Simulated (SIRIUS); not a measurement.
## A series of single points on CsBr

System: CsBr (Pm-3m, 2 atoms in the cell).
Method: Kohn-Sham DFT of a periodic cell, PBEsol, dojo-sr-pbesol-0.4.1-standard, no spin polarisation (SIRIUS 7.10.0).

The 7 runs differ only in the geometry, by an even scaling of the cell at fixed fractional positions. The structure derives from a Materials Project entry.

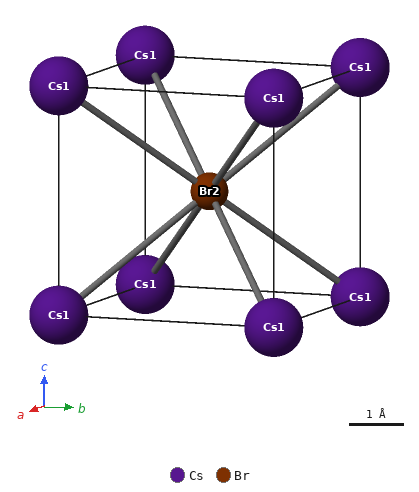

Figure 1. The structure of run 4 (ball-and-stick view of the cell of the calculation, seen slightly off an axis; atoms are numbered from 1 in the order of the input). An atom can appear more than once, as a periodic image.

## Input of run 4
```
{
  "control": {
    "processing_unit": "cpu",
    "verbosity": 2,
    "num_bands_to_print": 15,
    "print_forces": true,
    "print_stress": true
  },
  "parameters": {
    "electronic_structure_method": "pseudopotential",
    "xc_functionals": ["XC_GGA_X_PBE_SOL", "XC_GGA_C_PBE_SOL"],
    "gk_cutoff": 7.1,
    "pw_cutoff": 14.2,
    "ngridk": [6, 6, 6],
    "shiftk": [0, 0, 0],
    "smearing": "fermi_dirac",
    "smearing_width": 0.0018374661,
    "num_bands": 15,
    "num_mag_dims": 0,
    "num_dft_iter": 100,
    "energy_tol": 1e-08,
    "density_tol": 1e-06
  },
  "iterative_solver": {
    "type": "davidson",
    "min_tolerance": 1e-09,
    "tolerance_scale": [0.1, 0.25]
  },
  "mixer": {
    "type": "anderson",
    "beta": 0.7,
    "max_history": 8
  },
  "settings": {
    "tol_ne": 1e-10,
    "pseudo_grid_cutoff": 6.5
  },
  "unit_cell": {
    "lattice_vectors": [
      [1.0, 0.0, 0.0],
      [0.0, 1.0, 0.0],
      [0.0, 0.0, 1.0]
    ],
    "lattice_vectors_scale": 8.1742413144,
    "atom_coordinate_units": "lattice",
    "atom_types": ["Cs", "Br"],
    "atom_files": {
      "Cs": "Cs.json",
      "Br": "Br.json"
    },
    "atoms": {
      "Cs": [
        [0.0, 0.0, 0.0]
      ],
      "Br": [
        [0.5, 0.5, 0.5]
      ]
    }
  }
}
```

Command:
```bash
upf_to_json Cs.upf
upf_to_json Br.upf
OMP_NUM_THREADS=1 sirius.scf --input=sirius.json --output=out.json --task=0
```

Run 2 has the same physical settings and fractional positions; its lattice vectors (Å) are:
```
   4.267161    0.000000    0.000000
   0.000000    4.267161    0.000000
   0.000000    0.000000    4.267161
```

## Results, with one run withheld

| run | volume per atom (Å³) | free energy per atom, from the lowest run given (meV) | pressure (GPa) | gap on the mesh (eV) |
| --- | --- | --- | --- | --- |
| 1 | 38.040 | 0.00 | 0.02 | 4.46 |
| 2 | 38.850 | ? | ? | ? |
| 3 | 39.659 | 2.85 | −0.57 | 4.31 |
| 4 | 40.468 | 6.34 | −0.81 | 4.23 |
| 5 | 41.278 | 10.98 | −1.03 | 4.16 |
| 6 | 42.087 | 16.63 | −1.21 | 4.09 |
| 7 | 42.896 | 23.14 | −1.37 | 4.03 |

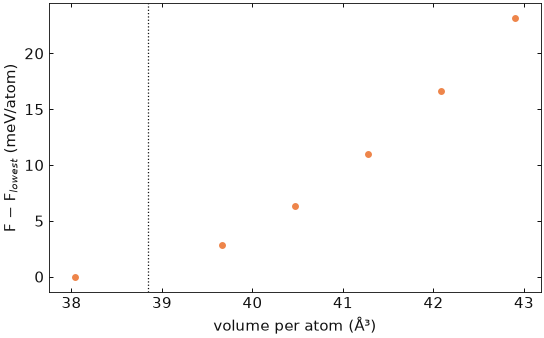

Figure 2. Free energy per atom of the runs given; the dotted line marks run 2.

Fit the runs given and predict run 2.

A cubic polynomial in V^(−2/3) (the Birch–Murnaghan form), fitted to the 6 runs given, misses them by under 0.01 meV per atom. With x = V^(−2/3) − 0.08454 Å⁻², it reads F = 7.4631 − 3915.7 x + 4.9825e+05 x² + 3.9437e+06 x³ (meV per atom). At run 2 it gives 0.67 meV per atom, and the run itself gives 0.67. The slope of the fit gives a pressure −dF/dV of −0.29 GPa there, and the run prints −0.29 GPa. The fit has its minimum at 38.111 Å³ per atom, where V d²F/dV² gives 15.8 GPa: the bulk modulus at this level, since symmetry fixes the shape and the positions. The gap on the mesh goes, without turning, from 4.46 eV in run 1 to 4.03 eV in run 7; run 2 has 4.38 eV. These are gaps of this functional on this mesh, which can miss the band edges; they aren't the measured gap.

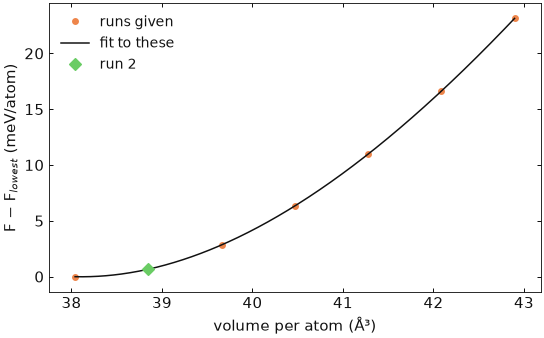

Figure 3. The fit and the withheld run.

## Some lines of the output (run 2)
```
[...]
[find] band gap (eV)                  :       4.38205313
[find] Efermi                         :       0.20026735
[find] Total energy                   :     -39.21780612 (Ha),     -78.43561225 (Ry)
[find] Free energy (E-TS)             :     -39.21780612 (Ha),     -78.43561225 (Ry)
[find] band gap (eV)                  :       4.38206942
[find] Efermi                         :       0.20026587
[find] Total energy                   :     -39.21780613 (Ha),     -78.43561227 (Ry)
[find] Free energy (E-TS)             :     -39.21780613 (Ha),     -78.43561227 (Ry)
[find] band gap (eV)                  :       4.38208119
[find] Efermi                         :       0.20026623
[find] Total energy                   :     -39.21780614 (Ha),     -78.43561227 (Ry)
[find] Free energy (E-TS)             :     -39.21780614 (Ha),     -78.43561227 (Ry)
[find] band gap (eV)                  :       4.38216748
[find] Efermi                         :       0.20026853
```

Cost: 7 timed runs behind this (PBEsol single point; inputs of 2 atoms) took 24 to 25 s of wall time each (median 25 s), on one thread of Arm Neoverse V2. The hosts were shared with other jobs, which can slow a run.
